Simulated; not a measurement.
# Single-point calculation, with input and output: Hf$_{5}$S$_{9}$ (charge +2) (part 2 of 2)

Hf$_{5}$S$_{9}$ (defect cell, 28 atoms in the cell, total charge +2); DFT, PBE, dispersion d3bj, plane waves, PAW, no spin polarisation; cutoff 1230 eV, 2×2×2 k-mesh, Gaussian smearing of 0.01 eV. The structure derives from a Materials Project entry.

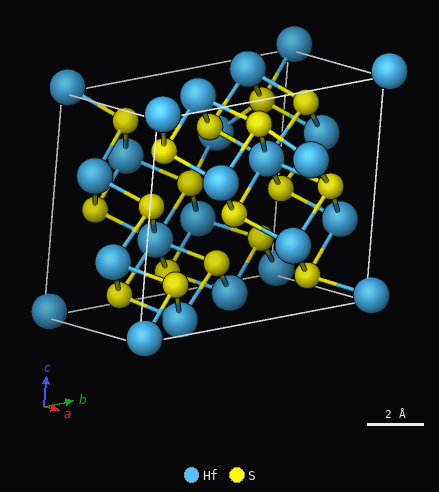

**Figure 1.** The structure (ball-and-stick view of the cell of the calculation, seen slightly off an axis). An atom can appear more than once, as a periodic image.

### What the program printed, continued
```
--- Forces (eV/Å), atoms counted from 1 ---
  atom   1  Hf    -0.00588519     0.00037746    -0.00723187
  atom   2  Hf    -0.00215247    -0.00169159     0.00854850
  atom   3  Hf     0.00463920     0.00301273    -0.00690407
  atom   4  Hf    -0.00246572    -0.00107499    -0.00731848
  atom   5  Hf     0.00038002     0.00521290     0.00245201
  atom   6  Hf    -0.00099360     0.00487799     0.00670744
  atom   7  Hf     0.00023079     0.00222299    -0.00322093
  atom   8  Hf     0.00136313    -0.00349069     0.00871882
  atom   9  Hf    -0.00520177    -0.00160552    -0.00110102
  atom  10  S      0.00040495     0.00299373     0.05026462
  atom  11  S      0.00112788    -0.00011171     0.04524469
  atom  12  S      0.00415669     0.00357201     0.04040536
  atom  13  S      0.00361536    -0.00196741     0.04822221
  atom  14  S      0.00023642    -0.00089176     0.04629795
  atom  15  S     -0.00460467     0.00264901     0.03930169
  atom  16  S      0.00006668     0.00062561     0.04675599
  atom  17  S     -0.00071823    -0.00693627     0.03910786
  atom  18  S     -0.00530779    -0.00371773     0.05071947
  atom  19  S      0.00210556    -0.00056647    -0.04734796
  atom  20  S     -0.00118652    -0.00172014    -0.04702797
  atom  21  S     -0.00156193    -0.00118619    -0.04714818
  atom  22  S      0.00095429    -0.00021624    -0.04977608
  atom  23  S      0.00269407    -0.00085834    -0.05713510
  atom  24  S      0.00003914     0.00114618    -0.03553626
  atom  25  S     -0.00038805     0.00051533    -0.04537507
  atom  26  S      0.00251815     0.00063498    -0.04510640
  atom  27  S      0.00254451    -0.00047774    -0.04638804
  atom  28  Hf     0.00338706    -0.00130275     0.01382011
  max |Σ_I F_I| component: 5.07e-5 eV/Å
--- Band table (eV) ---
  k-point 0: bands = ["-53.3528", "-53.1668", "-53.1647", "-53.1624", "-53.1523", "-53.1513", "-53.1510", "-53.1077", "-53.1035", "-53.1024", "-22.1201", "-22.1197", "-22.1171", "-21.8700", "-21.8658", "-21.8646", "-21.8644", "-21.8570", "-21.8567", "-21.8471", "-21.8401", "-21.8391", "-21.8380", "-21.7941", "-21.7882", "-21.7860", "-21.7755", "-21.7753", "-21.7649", "-21.7471", "-21.7462", "-21.7436", "-21.7356", "-21.7346", "-21.7297", "-21.7080", "-21.7078", "-21.6910", "-21.6686", "-21.6678", "-4.6434", "-4.1059", "-3.9365", "-3.9355", "-3.4702", "-3.3265", "-3.3257", "-3.3090", "-3.0682", "-3.0672", "-2.9461", "-2.8244", "-2.8146", "-2.8140", "-2.7591", "-2.7545", "-2.7508", "-2.7504", "3.5500", "3.9654", "4.0313", "4.0317", "4.3141", "4.3144", "4.4190", "4.4730", "4.4733", "4.7646", "4.8295", "4.8295", "4.9220", "4.9920", "5.0341", "5.0353", "5.1494", "5.1849", "5.1853", "5.4493", "5.4952", "5.4954", "5.7266", "5.7267", "6.0407", "6.0412", "6.1683", "6.1844", "6.1972", "6.1978", "6.4035", "6.4038", "6.4082", "6.6206", "6.6835", "6.6839", "6.8110", "6.8113", "6.8961", "7.1307", "7.1308", "7.1697", "7.3062", "7.3070", "7.3281", "7.4918", "7.5690", "7.5691", "7.6799", "7.7577", "7.7579", "7.8447", "8.3104", "8.3107", "9.6161", "9.6795", "9.6808", "10.1501", "10.2031", "10.2038", "10.6895", "10.6902", "11.3282", "11.3285", "11.3620", "11.4987", "11.4991", "11.7413", "11.8677", "11.8693", "12.1029", "12.3172", "12.3181"]
  k-point 1: bands = ["-53.3528", "-53.1667", "-53.1648", "-53.1625", "-53.1522", "-53.1514", "-53.1510", "-53.1077", "-53.1035", "-53.1024", "-22.1202", "-22.1197", "-22.1173", "-21.9067", "-21.8873", "-21.8847", "-21.8749", "-21.8738", "-21.8306", "-21.8272", "-21.8156", "-21.8028", "-21.7948", "-21.7898", "-21.7865", "-21.7816", "-21.7719", "-21.7669", "-21.7615", "-21.7601", "-21.7583", "-21.7479", "-21.7461", "-21.7369", "-21.7266", "-21.7207", "-21.7101", "-21.6907", "-21.6811", "-21.6713", "-4.5304", "-4.1787", "-4.0203", "-3.9504", "-3.5939", "-3.3070", "-3.2896", "-3.2474", "-3.0478", "-3.0281", "-3.0119", "-2.8902", "-2.8458", "-2.8046", "-2.7831", "-2.7088", "-2.7055", "-2.6258", "3.3936", "3.7493", "3.9551", "3.9965", "4.0846", "4.1060", "4.4328", "4.4767", "4.5233", "4.6740", "4.7593", "4.8922", "4.9213", "5.0970", "5.1191", "5.1695", "5.4139", "5.4406", "5.5989", "5.6193", "5.7302", "5.7983", "5.9455", "6.0152", "6.0496", "6.0979", "6.1373", "6.1703", "6.2430", "6.3091", "6.3146", "6.3708", "6.4020", "6.4577", "6.5259", "6.5319", "6.5897", "6.7885", "6.8176", "6.8398", "6.9822", "7.0643", "7.1822", "7.2049", "7.2594", "7.3178", "7.4175", "7.4414", "7.5695", "7.6891", "7.7903", "7.8879", "7.9888", "8.2820", "9.6447", "10.3101", "10.3150", "10.3654", "10.5233", "10.5295", "10.6012", "10.9201", "10.9278", "11.1130", "11.2168", "11.3813", "11.3945", "11.5183", "11.5757", "11.8650", "11.9861", "12.0459", "12.1604"]
  k-point 2: bands = ["-53.3528", "-53.1667", "-53.1647", "-53.1626", "-53.1522", "-53.1514", "-53.1511", "-53.1077", "-53.1034", "-53.1024", "-22.1202", "-22.1197", "-22.1174", "-21.9067", "-21.8874", "-21.8849", "-21.8747", "-21.8736", "-21.8306", "-21.8276", "-21.8158", "-21.8023", "-21.7949", "-21.7884", "-21.7877", "-21.7810", "-21.7724", "-21.7668", "-21.7618", "-21.7604", "-21.7584", "-21.7475", "-21.7458", "-21.7372", "-21.7266", "-21.7204", "-21.7104", "-21.6908", "-21.6815", "-21.6708", "-4.5304", "-4.1786", "-4.0203", "-3.9507", "-3.5940", "-3.3066", "-3.2895", "-3.2477", "-3.0476", "-3.0279", "-3.0123", "-2.8905", "-2.8460", "-2.8047", "-2.7824", "-2.7090", "-2.7054", "-2.6258", "3.3937", "3.7491", "3.9549", "3.9966", "4.0846", "4.1059", "4.4329", "4.4765", "4.5236", "4.6741", "4.7592", "4.8922", "4.9215", "5.0967", "5.1193", "5.1695", "5.4135", "5.4409", "5.5988", "5.6197", "5.7302", "5.7984", "5.9452", "6.0153", "6.0498", "6.0976", "6.1375", "6.1702", "6.2432", "6.3093", "6.3143", "6.3703", "6.4018", "6.4576", "6.5259", "6.5321", "6.5896", "6.7884", "6.8177", "6.8397", "6.9821", "7.0641", "7.1823", "7.2051", "7.2595", "7.3180", "7.4174", "7.4417", "7.5694", "7.6889", "7.7906", "7.8879", "7.9890", "8.2820", "9.6436", "10.3113", "10.3144", "10.3664", "10.5228", "10.5296", "10.6013", "10.9205", "10.9268", "11.1128", "11.2165", "11.3819", "11.3940", "11.5186", "11.5772", "11.8645", "11.9860", "12.0458", "12.1601"]
  k-point 3: bands = ["-53.3528", "-53.1666", "-53.1649", "-53.1625", "-53.1522", "-53.1513", "-53.1511", "-53.1077", "-53.1035", "-53.1024", "-22.1202", "-22.1197", "-22.1173", "-21.9066", "-21.8872", "-21.8845", "-21.8752", "-21.8741", "-21.8303", "-21.8270", "-21.8154", "-21.8032", "-21.7949", "-21.7901", "-21.7861", "-21.7821", "-21.7716", "-21.7671", "-21.7610", "-21.7600", "-21.7584", "-21.7482", "-21.7465", "-21.7366", "-21.7268", "-21.7206", "-21.7102", "-21.6906", "-21.6807", "-21.6717", "-4.5303", "-4.1788", "-4.0207", "-3.9500", "-3.5939", "-3.3072", "-3.2897", "-3.2474", "-3.0479", "-3.0281", "-3.0116", "-2.8898", "-2.8457", "-2.8048", "-2.7837", "-2.7084", "-2.7058", "-2.6256", "3.3935", "3.7495", "3.9553", "3.9964", "4.0847", "4.1060", "4.4324", "4.4766", "4.5235", "4.6741", "4.7594", "4.8923", "4.9212", "5.0970", "5.1189", "5.1696", "5.4142", "5.4404", "5.5989", "5.6191", "5.7302", "5.7980", "5.9455", "6.0148", "6.0496", "6.0982", "6.1374", "6.1706", "6.2431", "6.3091", "6.3146", "6.3710", "6.4018", "6.4577", "6.5259", "6.5320", "6.5898", "6.7883", "6.8173", "6.8399", "6.9824", "7.0639", "7.1827", "7.2052", "7.2592", "7.3178", "7.4175", "7.4413", "7.5697", "7.6893", "7.7897", "7.8877", "7.9889", "8.2821", "9.6451", "10.3103", "10.3153", "10.3648", "10.5233", "10.5292", "10.6016", "10.9192", "10.9276", "11.1135", "11.2168", "11.3820", "11.3947", "11.5182", "11.5751", "11.8651", "11.9860", "12.0459", "12.1603"]
```

### Key numbers

```csv
quantity,value
outcome,converged
electrons treated,226
free energy,−111030.7552 eV
Fermi energy,9.663 eV
gap on the k-point mesh,0.03 eV
largest force (length of the vector),0.057 eV/Å
hardware,"4 threads of Arm Neoverse V1, 24 GiB of memory available, shared host"
wall time,70 s (CPU time 4.6 min)
peak memory,7.9 GiB
```

### Notes

Settings noted for this run: scf.initial_density.chi_scale set to 0.0; hamiltonian.pseudopotentials set to {"kind": "paw", "source": "jth"}; basis.ecutwfc removed. The cell is charged and computed with a neutralising background, so its energy and pressure depend on the cell and aren't those of a real crystal. Spin–orbit coupling is left out, which matters for Hf.
